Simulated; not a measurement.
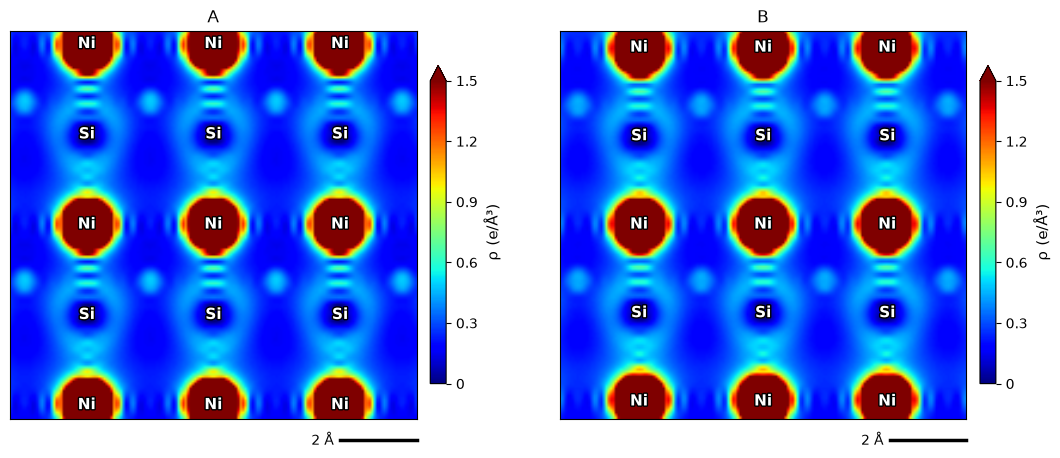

SiNi. The valence charge density (pseudo) of two cells that differ in size, on the (100) plane of each (indices in the axes of the calculation cell), at one length scale and on one colour scale: A has 11.5 Å³ an atom and B 10.8.

All numbers below come from Kohn-Sham DFT of a periodic cell, PBE, NC.

**What changes from the larger cell to the smaller?**

From the larger cell to the smaller, the shortest Si–Ni contact goes from 2.35 to 2.30 Å, and the density at its midpoint from 0.47 to 0.52 e/Å³; the pressure goes from 2.7 to 16 GPa.

Cost: of two timed runs behind this (PBE single point; inputs of 4 atoms), the shorter took 51 s of wall time and the longer 54 s, on 2 threads of Arm Neoverse V2. The hosts were shared, and the program was a development build.
